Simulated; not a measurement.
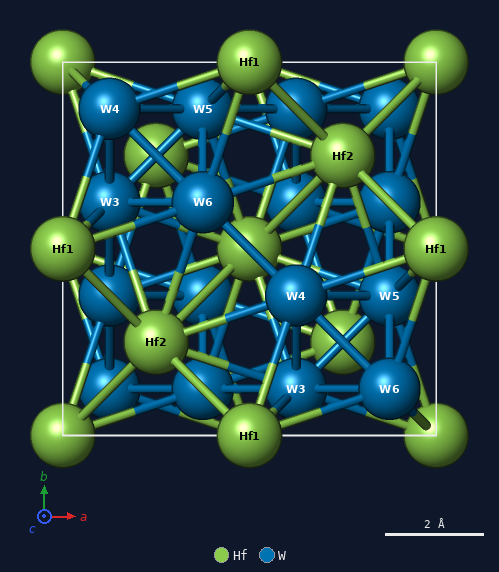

This is the input geometry for a relaxation of a crystal of HfW$_{2}$ (set up in Fd-3m). The picture is a ball-and-stick view of the conventional cell (4 times the calculation's cell), seen along the c axis. Lengths and directions refer to the drawn axes.

Case: relaxed at -3 GPa.

Theory: DFT r2SCAN, scalar-relativistic, plane waves, PAW.

Input
```yaml
crystal:
  lattice:
    - [0.0, 3.8288902272, 3.8288902272]
    - [3.8288902272, 0.0, 3.8288902272]
    - [3.8288902272, 3.8288902272, 0.0]
  atoms:
    - { symbol: Hf, position: [0.5, 0.5, 0.5] }
    - { symbol: Hf, position: [0.75, 0.75, 0.75] }
    - { symbol: W, position: [0.125, 0.125, 0.125] }
    - { symbol: W, position: [0.625, 0.125, 0.125] }
    - { symbol: W, position: [0.125, 0.125, 0.625] }
    - { symbol: W, position: [0.125, 0.625, 0.125] }
basis:
  ecutwfc: 500
kpoints:
  mp_grid: { grid: [8, 8, 8] }
hamiltonian:
  xc: r2scan
scf:
  occupations: { method: gaussian, width: 0.1 }
output:
  forces: true
  stress: true
  eigenvalues: true
relax:
  adjacent_minimum: "off"
  f_tol: 0.008
  max_steps: 50
  cell: { stress_tol: 0.08, p_target: -3.0 }
```

Command:
```bash
dft run input.yaml --threads 1 --pin off --max-ram 2560MiB --backend cpu --events-out ev --progress --plain --runs-dir out
```

Where does the relaxation end?

Answer. After 2 accepted moves (4 points after the start) the energy has fallen by 8.0 meV per atom. With the target pressure of -3 GPa, the enthalpy E + pV changes by −2.8 meV per atom. All forces vanish by symmetry, so only the cell relaxes. The pressure goes from −6.20 to −3.00 GPa. The line search rejected the trial step at point 1 of the run, counted from 0. At 1 point the geometry stayed and the basis and grid were re-selected for the new cell (energy shift of 0.1 meV per atom at most each time). The atoms keep their places relative to the cell (all moves are under 0.005 Å). Cell: a = b = c 7.658 → 7.620 Å (−0.5 %). Volume −1.5 %. Some distances before and after: Hf1–Hf2 3.316 → 3.299 Å, Hf1–W3 3.175 → 3.159 Å, W3–W4 2.707 → 2.694 Å. The space group stays Fd-3m (No. 227). Cost: 48 s on 1 thread of AMD EPYC 9R45 96-Core Processor (Zen 5), with other jobs on the host, peak memory 0.79 GiB.
